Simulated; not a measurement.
# WSe2: what the fields show

The calculation's input:

```
crystal:
  lattice:
    - [3.2972133755, -0.0845735231, 0.0]
    - [-1.7218495072, 2.8977573065, 0.0]
    - [0.0, 0.0, 7.184272763]
  atoms:
    - { symbol: W, position: [0.0039334817, 0.0003745799, 0.0] }
    - { symbol: Se, position: [0.3313665924, 0.6664793767, 0.2318576328] }
    - { symbol: Se, position: [0.3313665924, 0.6664793767, 0.7681423672] }
kpoints:
  mp_grid: { grid: [12, 12, 4] }
  band_path:
    path:
      - [0.0, 0.0, 0.0]
      - [0.5, 0.0, 0.0]
      - [0.3333333333, 0.3333333333, 0.0]
      - [0.0, 0.0, 0.5]
      - [0.5, 0.0, 0.5]
      - [0.3333333333, 0.3333333333, 0.5]
      - [0.182292, 0.171875, 0.0]
    npoints: 1
hamiltonian:
  xc: pbe
scf:
  occupations: { method: fermi_dirac, width: 0.02 }
  n_extra_bands: 4
output:
  forces: true
  stress: true
  eigenvalues: true
  write_density: true
  write_potential: true
  elf: true
  volumetric_format: npy
```

Launched as:

```sh
dft run input.yaml --threads 4 --pin off --max-ram 5529MiB --backend cpu --events-out ev --progress --plain --runs-dir out
```

Below, planes, directions and counts refer to the conventional cell (a = 3.22 Å, b = 7.18 Å, c = 3.30 Å, α = 90.00°, β = 117.78°, γ = 90.00°).

Space group Pm; a cell that goes back to a database of computed crystals (as listed there, or changed since), not necessarily the ambient phase; started from the database structure prototype, which need not be the ambient phase; changed on purpose from its base cell (shear xy strain -5.1%); computed pressure about 3 GPa in this cell.

Level of theory: DFT, PBE, plane waves, PAW.

In a PAW calculation such maps are meaningful between the atoms, not at the nuclei.

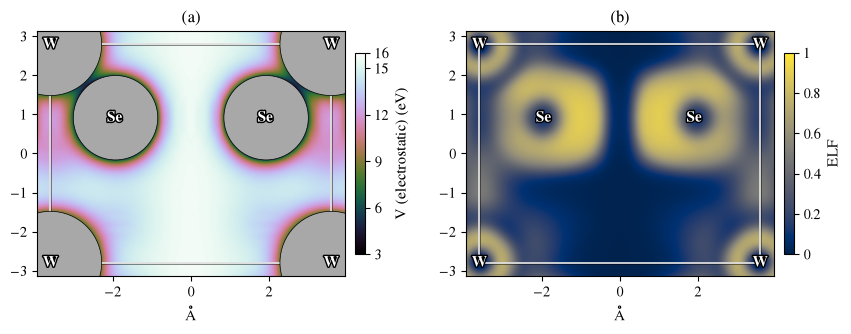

Figure 1. (a) electrostatic potential energy of an electron; (b) ELF on the (101) plane of the conventional cell. Grey discs cover the atomic cores in the potential map.

Question: Describe what can be read from this map.

Answer: Atoms in the plane: W and Se. W–Se (2.51 Å): the ELF is about 0.55 at the midpoint. The features right at W lie inside the PAW spheres, where the map follows smoothed inner orbitals and isn't to be read closely. Outside the cores the potential energy rises away from the atoms and is highest about 2.6 Å from the nearest atoms; its zero is arbitrary.

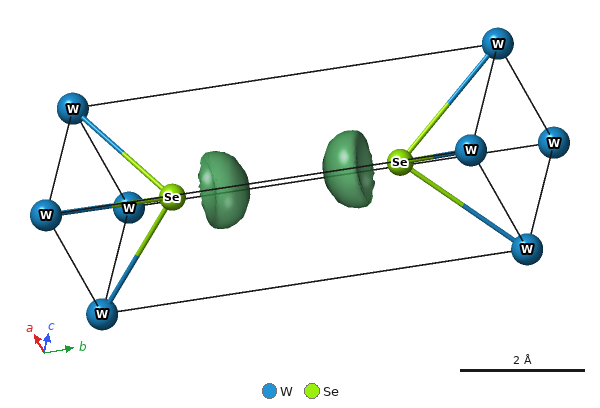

Figure 2. Isosurface of the electron localisation function at 0.85 (green), seen at an oblique angle. Only the valence region is drawn (cores and ρ < 0.01 e/Å³ removed). Sticks mark near contacts.

Question: Where are the electrons localised?

Answer: The ELF exceeds this value in two lobes on Se, pointing away from the bonds (lone pairs), counted in one cell of 3 atoms. Any copies at cell faces, edges or corners count once.

Question: Metal or insulator at this level of theory?

Answer: It is gapped, with a Kohn–Sham gap of 1.4 eV on the k-point mesh, an upper bound to the gap of this method.

The PBE single point behind this (3 atoms in its input) needed 9.2 s of wall time on 4 threads of Arm Neoverse V2, with a peak memory of 0.58 GiB. The host was shared with other jobs. The program was a development build.
